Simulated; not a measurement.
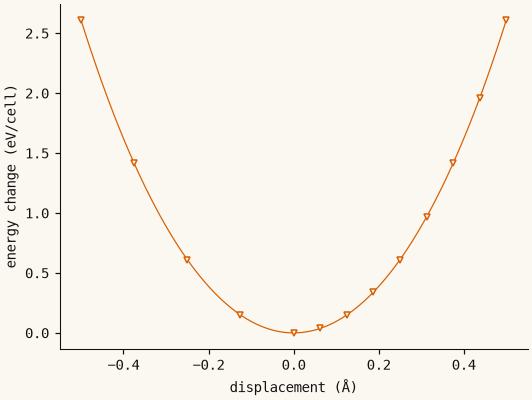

Plotted: energy change against displacement for SiC, space group F-43m (No. 216).

The given structure:
```
CELL_PARAMETERS angstrom
0.00000 2.17400 2.17400
2.17400 0.00000 2.17400
2.17400 2.17400 0.00000
ATOMIC_POSITIONS crystal
Si 0.00000 0.00000 0.00000
C 0.75000 0.75000 0.75000
```

Calculation: all atoms of one element of a crystal moved along a line, all else fixed, by plane-wave density functional theory with PAW datasets, free energies less that of the undisturbed cell, pressure positive in compression; scalar-relativistic. Level: LDA, no spin polarisation.

| setting | value |
| --- | --- |
| wave cutoff | 420 eV |
| k mesh | 14×14×14 |
| occupations | Gaussian |
| smearing width | 0.05 eV |
| k shift | (0, 0, 0) (mesh steps) |
| start | as given |
| moved element | Si |
| direction | (0, −0.7071, −0.7071) (Cartesian unit vector) |

The points at displacement −0.375, −0.125, 0.25 and 0.5 follow from computed ones by symmetry.

From this curve and the settings, what does the calculation give for the force along the direction (sum over moved atoms), pressure and gap on the k mesh at the same points?

The force along the direction (sum over moved atoms) falls from 11.3 eV/Å at displacement −0.5000 Å to −11.3 eV/Å at 0.5000 Å, and changes sign near 0.00 Å. The pressure goes from 31.8 GPa at displacement −0.5000 Å to 31.8 GPa at 0.5000 Å, not monotonically, with a low of −2.9 GPa at 0.0000 Å, and changes sign near −0.15 Å and 0.15 Å. The gap on the k mesh is closed at 6 of the 13 points and is largest, 1.312 eV, at 0.0000 Å.

| displacement (Å) | force along the direction (sum over moved atoms) (eV/Å) | pressure (GPa) | gap on the k mesh (eV) |
| --- | --- | --- | --- |
| −0.5000 | 11.3 | 31.8 | 0.000 |
| −0.3750 | 7.9 | 15.6 | 0.000 |
| −0.2500 | 5.0 | 4.9 | 0.182 |
| −0.1250 | 2.4 | −1.0 | 0.721 |
| 0.0000 | 0.0 | −2.9 | 1.312 |
| 0.0625 | −1.2 | −2.5 | 1.013 |
| 0.1250 | −2.4 | −1.0 | 0.721 |
| 0.1875 | −3.7 | 1.4 | 0.442 |
| 0.2500 | −5.0 | 4.9 | 0.182 |
| 0.3125 | −6.4 | 9.6 | 0.000 |
| 0.3750 | −7.9 | 15.6 | 0.000 |
| 0.4375 | −9.5 | 22.9 | 0.000 |
| 0.5000 | −11.3 | 31.8 | 0.000 |

Note: gap closes along the scan on a mesh chosen for the insulator; reference crystal is not relaxed.

Run times: 9 of the runs behind this (LDA single point; inputs of 2 atoms) took 1.4 to 8.5 s of wall time each (median 5.9 s), on one thread of Intel Xeon 6975P-C (Granite Rapids). Launch command: `dft run input.yaml --threads 1 --pin off --max-ram 2560MiB --backend cpu --events-out ev --progress --plain --runs-dir out`. The hosts were shared, and the program was a development build.
